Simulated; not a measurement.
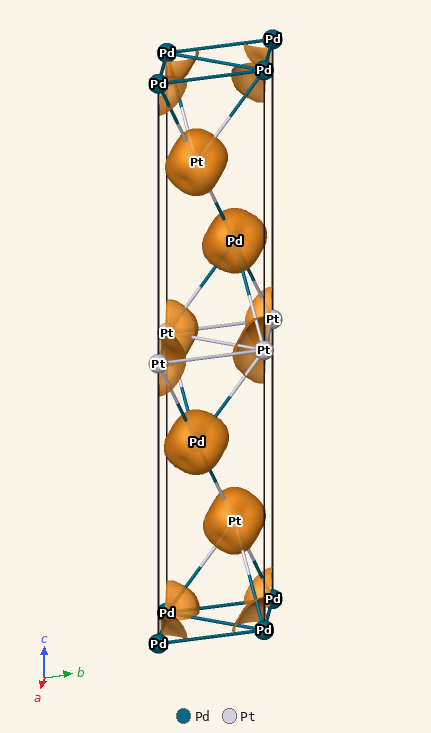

PdPt. Density of the Kohn–Sham states from −0.25 to +0.25 eV about the Fermi level (the states at the Fermi level), scaled to one electron a cell: orange surface at 0.1 1/Å³, in the conventional cell seen at an oblique angle.

Space group R-3m; the calculation finds a residual pressure of about 4 GPa at this fixed cell. Spin-orbit coupling, left out here, splits and shifts the levels of such heavy elements, by tenths of an eV up to several eV. The cell comes from a database of computed structures, not from a measurement.

These are results of DFT PBE, scalar-relativistic, plane waves, PAW, not measurements.

Core electrons are frozen (PAW), so the fields are smoothed inside the atomic spheres.

Q: Describe these states.

A: Projected on a minimal set of atomic orbitals (Löwdin), they are Pd 4d (50 %) and Pt 5d (45 %). In space (atomic cells sized by Bader volumes) the density divides as Pd about 55 % and Pt about 45 %. It nearly vanishes midway along the shortest Pd–Pd contact. It nearly vanishes midway along the shortest Pt–Pt contact.

The run took 6.8 s on 1 thread of Intel(R) Xeon(R) 6975P-C (Granite Rapids) (shared host), peak memory 0.56 GiB.
